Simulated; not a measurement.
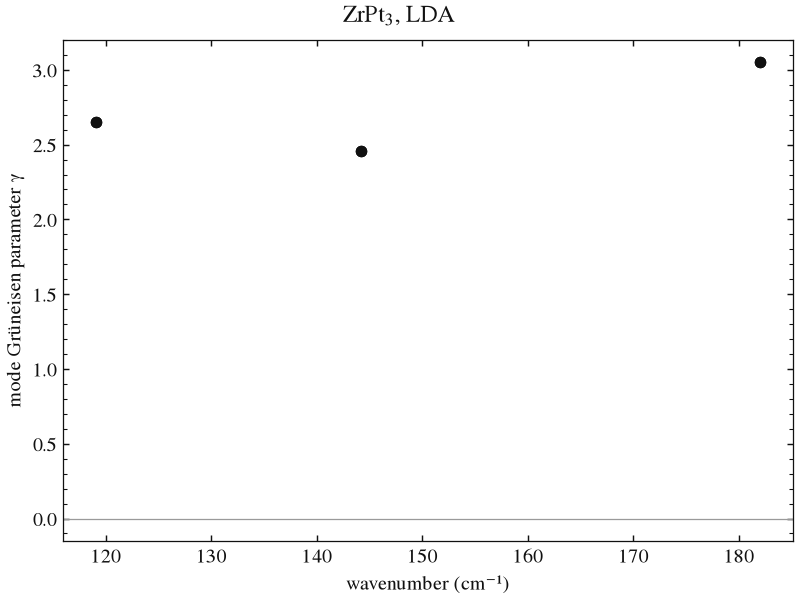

Computed with an electronic-structure code: mode Grüneisen parameters, minus d ln(frequency) over d ln(volume), from cells at 0.98 and 1.02 times the rest volume with shape and atoms relaxed, modes matched by rank; plane waves with PAW datasets, Γ-centred k mesh. Level: LDA, no spin polarisation.

- wave cutoff: 420 eV
- k mesh: 10×10×10
- occupations: Fermi–Dirac
- smearing width: 0.15 eV
- phonon method: linear response
- q mesh: 1×1×1

Starting cell:
```
CELL_PARAMETERS angstrom
3.97168 0.00000 0.00000
0.00000 3.97168 0.00000
0.00000 0.00000 3.97168
ATOMIC_POSITIONS crystal
Zr 0.00000 0.00000 0.00000
Pt 0.00000 0.50000 0.50000
Pt 0.50000 0.00000 0.50000
Pt 0.50000 0.50000 0.00000
```

Mode Grüneisen parameters against frequency for ZrPt₃, space group Pm-3m (No. 221).

They run from 2.46 to 3.05; none is negative, so every mode shown stiffens under compression.

Note: metal sensitive to the k mesh.

Wall time of the runs: LDA single point (2 runs, 4 atoms), 5.3 s each; LDA cell relaxation (4 atoms), 24 s; LDA phonon run (3 runs), 3.2 to 3.3 min each. They ran on one thread of Arm Neoverse V2. This isn't a like-for-like benchmark. The hosts were shared, and the program was a development build.
